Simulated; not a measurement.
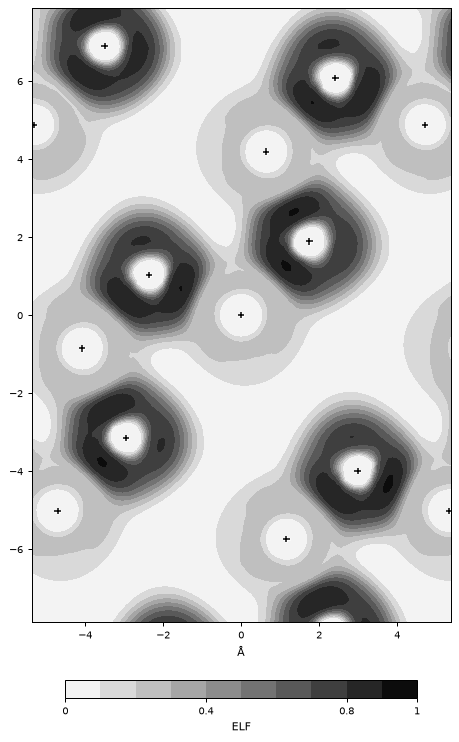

The ELF on a plane through atoms (crosses mark nuclei in the plane).

The calculation used an electronic-structure code, DFT PBE, scalar-relativistic, plane waves, PAW.

Candidates:
A. SnO₂, a = 4.83 Å, b = 4.83 Å, c = 3.24 Å, α = 90.00°, β = 90.00°, γ = 90.00°. Space group P4₂/mnm; a structure from a database of computed crystals, not necessarily the ambient phase.
B. Al₁₄CrN₁₆ (cell with a defect), a = 7.63 Å, b = 7.63 Å, c = 7.63 Å, α = 109.47°, β = 109.47°, γ = 109.47°. The program warned that a starting moment wasn't kept; spin-polarised, but the moments vanished.
C. In₁₉P₁₈ (cell charge +3, with a compensating background) (cell with a defect), a = 10.04 Å, b = 10.04 Å, c = 10.04 Å, α = 77.89°, β = 77.89°, γ = 77.89°. 

Q: Which system is this?

A: Candidate C: In₁₉P₁₈ on the (11̄0) plane of the calculation cell, which holds In and P. In–P (2.54 Å): the ELF peaks at about 0.90 in the valence shell of P, 0.9 Å from its nucleus, and is about 0.55 at the midpoint. In–P (2.58 Å): the ELF peaks at about 0.90 in the valence shell of P, 0.9 Å from its nucleus, and is about 0.55 at the midpoint.

Wall-clock times: PBE cell relaxation (6 atoms), 42 s on one thread; PBE relaxation (2 runs, 31 to 37 atoms), 38 s to 1.8 min each on 4 threads. They ran on AMD EPYC 9R45 (Zen 5) or Intel Xeon 6975P-C (Granite Rapids). This isn't a like-for-like benchmark. The hosts were shared with other jobs. The program was a development build.
